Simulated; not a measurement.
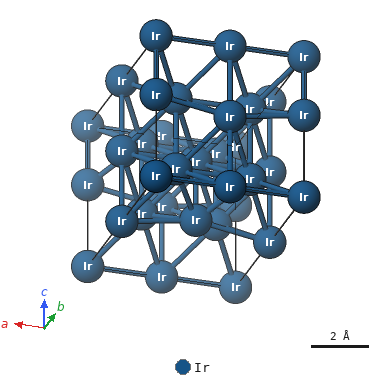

View from a general direction, drawn as a ball-and-stick model. The conventional unit cell is outlined; an atom on or near a face, edge or corner is repeated at each equivalent position.

The element is iridium. The structure has Imm2 (No. 44) symmetry and a body-centred orthorhombic lattice. The cell holds 16 atoms. Neighbours within bonding distance: Ir 7 to 12 (mean 10.8). Some metal-metal contacts may not be counted. The bonds build a three-dimensional framework.

The structure comes from a structure as deposited in the Crystallography Open Database. The cell was then strained or its atoms displaced on purpose. The program was used for an electronic-structure calculation on it.

At this level of theory the cell isn't at rest (compressed, at 10 GPa and force components up to 6.5 eV/Å), so its distances can differ from those at equilibrium, the more so the softer the solid.

The PBE single point behind this (8 atoms in its input) took 4.6 min of wall time on one thread of Intel Xeon Platinum 8259CL (Skylake/Cascade Lake), with a peak memory of 2.5 GiB. The host was shared with other jobs. The program was a development build.
